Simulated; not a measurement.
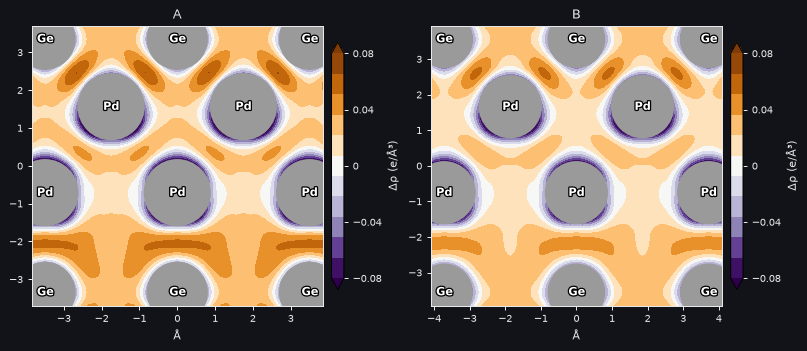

GePd2: deformation density on the (11̄0) plane of the conventional cell at two volumes, with the same fractional coordinates and one colour scale. Grey discs cover the cores.

Space group P-62m. The cell comes from a database of computed structures, not from a measurement.

These are results of an electronic-structure code, DFT r2SCAN, scalar-relativistic, plane waves, PAW, not measurements.

Which panel is the larger cell, by how much, and what changes?

B is the larger cell: B has 120 % of the volume of A. From A to B, Ge–Pd goes from 2.48 to 2.64 Å, and Δρ at its midpoint from +0.08 to +0.07 e/Å³. From A to B, Pd–Pd goes from 2.87 to 3.05 Å, and Δρ at its midpoint from +0.04 to +0.03 e/Å³. The pressure is −1 GPa in A and −19 GPa in B. The rearranged charge is 0.30 e an atom in A and 0.29 e in B.

Cost: of two timed runs behind this (inputs of 9 atoms), the shorter took 3 min of wall time and the longer 3.1 min, on 2 threads of Arm Neoverse N1. The hosts were shared, so the times are rough. The program was a development build.
